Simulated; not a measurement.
**Energy of CsCdCl$_{3}$ along a strain of the cell**

System: CsCdCl$_{3}$ (Pmmm, 5 atoms in the cell).
Method: DFT r2SCAN, scalar-relativistic, plane waves, PAW, no spin polarisation.

The 6 runs differ only in the geometry, by a strain of the cell at fixed fractional positions. Against run 3, the strain is εxx = −0.99 η and εyy = η. The structure derives from an entry of the Crystallography Open Database.

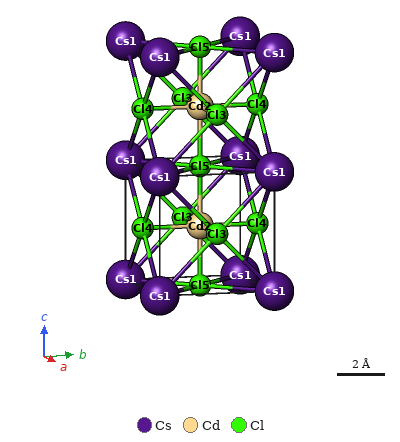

Figure 1. The structure of run 3 (ball-and-stick view of the cell of the calculation, repeated 1 × 1 × 2, seen slightly off an axis; atoms are numbered from 1 in the order of the input). An atom can appear more than once, as a periodic image.

### Input of run 3
```yaml
crystal:
  lattice:
    - [5.239, 0.0, 0.0]
    - [0.0, 5.161, 0.0]
    - [0.0, 0.0, 5.2]
  atoms:
    - { symbol: Cs, position: [0.0, 0.0, 0.0] }
    - { symbol: Cd, position: [0.5, 0.5, 0.5] }
    - { symbol: Cl, position: [0.0, 0.5, 0.5] }
    - { symbol: Cl, position: [0.5, 0.0, 0.5] }
    - { symbol: Cl, position: [0.5, 0.5, 0.0] }
basis:
  ecutwfc: 500
kpoints:
  mp_grid: { grid: [6, 6, 6] }
hamiltonian:
  xc: r2scan
scf:
  occupations: { method: gaussian, width: 0.05 }
output:
  forces: true
  stress: true
  eigenvalues: true
```

Command:
```bash
dft run input.yaml --threads 1 --pin off --max-ram 2560MiB --backend cpu --events-out ev --progress --plain --runs-dir out
```

Run 4 differs from it as follows:
```diff
-    - [5.239, 0.0, 0.0]
-    - [0.0, 5.161, 0.0]
+    - [5.226, 0.0, 0.0]
+    - [0.0, 5.174, 0.0]
```

### Results, with one run withheld

| run | strain parameter η (%) | free energy per atom, from the lowest run given (meV) | pressure (GPa) | gap on the mesh (eV) |
| --- | --- | --- | --- | --- |
| 1 | −1.0076 | 2.22 | 1.35 | 2.49 |
| 2 | −0.5038 | 0.89 | 1.32 | 2.50 |
| 3 | 0.0000 | 0.00 | 1.29 | 2.52 |
| 4 | 0.2519 | ? | ? | ? |
| 5 | 1.7632 | 0.39 | 1.30 | 2.51 |
| 6 | 2.7708 | 3.05 | 1.37 | 2.48 |

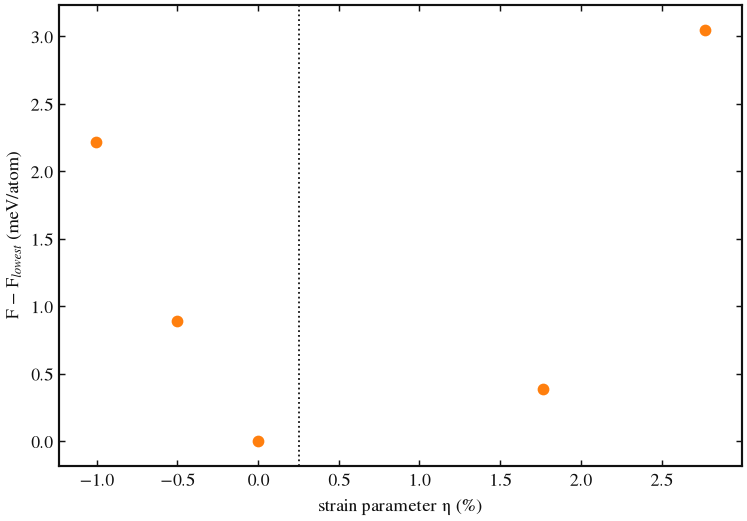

Figure 2. Free energy per atom of the runs given; the dotted line marks run 4.

Fit the runs given and predict run 4.

A cubic polynomial in the coordinate, fitted to the 5 runs given, misses them by under 0.01 meV per atom. With x = η − 0.6045, it reads F = −0.47787 − 0.26369 x + 0.87419 x² − 0.00032241 x³ (meV per atom). At run 4 it gives −0.28 meV per atom, and the run itself gives −0.28. The fit has its minimum at η = 0.7553 %. The gap on the mesh lies between 2.48 eV (run 6) and 2.53 eV (run 4); run 4 has 2.53 eV. These are gaps of this functional on this mesh, which can miss the band edges; they aren't the measured gap.

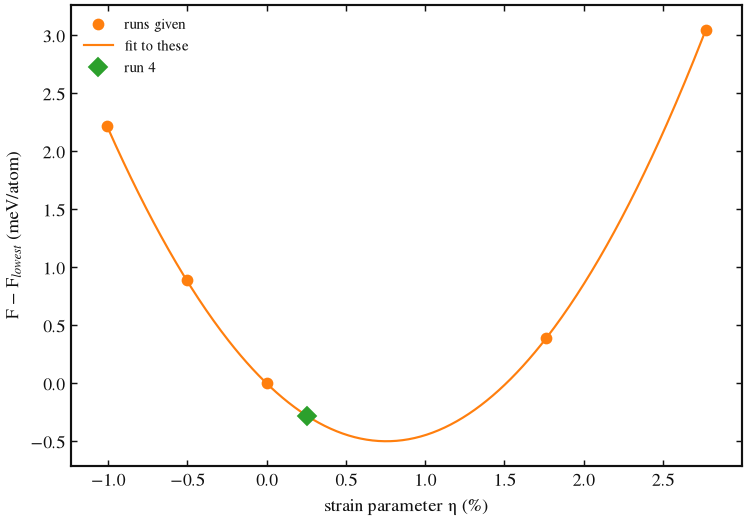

Figure 3. The fit and the withheld run.

### Output, shortened to warnings, some set-up lines, iterations and results (run 4)
```
Basis set: ecut = 500 eV, 3623 PW (Γ), exchange–correlation on 160×160×160 points (64 copies of the dense FFT grid, shifted against one another)
Symmetry: 8 space group operations
k-points: 64 of 216
Initial density: superposition of atomic densities (neutral atoms: chi_scale 0, normalization atom), corrected by the library's trained network
[...]
SCF iter   1: F=—  HF=-17213.584171 eV  |F-HF|=—  |Δ(HF+E_count)|=         —  Δρ=5.07e-3  dr2=2.08e-2  dr2_τ=2.23e-2  ethr=1.77e-3  ⟨swp⟩=7.8  Hψ=9079  notcnv=0
SCF iter   2: F=—  HF=-17213.615061 eV  |F-HF|=—  |Δ(HF+E_count)|=   3.09e-2  Δρ=2.77e-3  dr2=5.70e-3  dr2_τ=6.25e-4  ethr=4.17e-5  ⟨swp⟩=2.0  Hψ=3949  notcnv=0  defer=64
SCF iter   3: F=—  HF=-17213.615260 eV  |F-HF|=—  |Δ(HF+E_count)|=   1.99e-4  Δρ=4.01e-4  dr2=1.70e-4  dr2_τ=2.56e-5  ethr=1.14e-5  ⟨swp⟩=2.0  Hψ=2624  notcnv=0
SCF iter   4: F=—  HF=-17213.615325 eV  |F-HF|=—  |Δ(HF+E_count)|=   6.51e-5  Δρ=1.02e-4  dr2=1.46e-5  dr2_τ=1.05e-6  ethr=3.40e-7  ⟨swp⟩=2.0  Hψ=3447  notcnv=0
SCF iter   5: F=—  HF=-17213.615343 eV  |F-HF|=—  |Δ(HF+E_count)|=   1.82e-5  Δρ=3.45e-5  dr2=1.58e-6  dr2_τ=1.09e-7  ethr=2.93e-8  ⟨swp⟩=2.2  Hψ=3160  notcnv=0
SCF iter   6: F=-17213.615343 eV  HF=-17213.615343 eV  |F-HF|=1.83e-8  |Δ(HF+E_count)|=   9.96e-8  Δρ=4.80e-6  dr2=7.61e-8  dr2_τ=4.63e-9  ethr=2.00e-10  ⟨swp⟩=4.2  Hψ=9273  …
SCF 1 converged in 6 iterations: F = -17213.615343 eV  dr2 = 7.61e-8
SCF converged after 6 iterations
Free energy (F): -17213.615343 eV
Harris-Foulkes:  -17213.615343 eV  (|F-HF|=1.83e-8)
Internal energy: -17213.615343 eV  (E = F + TS)
E sigma→0 (E₀):  -17213.615343 eV
Fermi energy:    4.859155 eV
--- Per-component energies (eV) ---
  E_band       = -658.826191
  E_kinetic    = 1132.516364
  E_local      = -5632.481996  (includes V_loc(G=0)·N_el)
  E_nonlocal   = 151.146256
  E_hartree    = 2502.062167
  E_xc         = -644.422483
  E_vxc        = -788.473489  (∫ρ·V_xc dr)
  E_paw        = -11201.193225  (= ΣΔE_a)
  E_vpaw       = -570.314305  (= ΣTr[D̂ρ^β])
  E_aug_tail   = 0.000113  (compensation charges beyond the density's cutoff)
  E_vtau       = 44.642065  (kinetic-family band-sum trace: ∫τ·v_τ [+ j·A + Jᵃ·Aᵃ] dr)
  E_ewald      = -3520.318428
  E_core_change = -0.924112  (= ΣΔE_core)
  E_smearing   = -0.000000  (= −TS)
  E_closure    = -0.000000  (closes the sum)
  Σ components = -17213.615343   (vs F -17213.615343, Δ=0.00e0)
--- Forces (eV/Å), atoms counted from 1 ---
  atom   1  Cs     0.00000000     0.00000000     0.00000000
  atom   2  Cd     0.00000000    -0.00000000     0.00000000
  atom   3  Cl     0.00000000     0.00000000     0.00000000
  atom   4  Cl     0.00000000    -0.00000000     0.00000000
  atom   5  Cl     0.00000000    -0.00000000     0.00000000
  max |Σ_I F_I| component: 2.78e-28 eV/Å
--- Stress (GPa, compression-positive) ---
        1.042573       0.000000       0.000000
        0.000000       1.533576       0.000000
        0.000000       0.000000       1.284132
  P = ⅓ Tr σ = 1.2868 GPa (12.868 kbar)
```

Timing: 6 timed runs behind this (r2SCAN single point; inputs of 5 atoms) took 35 to 36 s of wall time each (median 36 s), on one thread of Arm Neoverse V1. The hosts were shared with other jobs. The program was a development build.
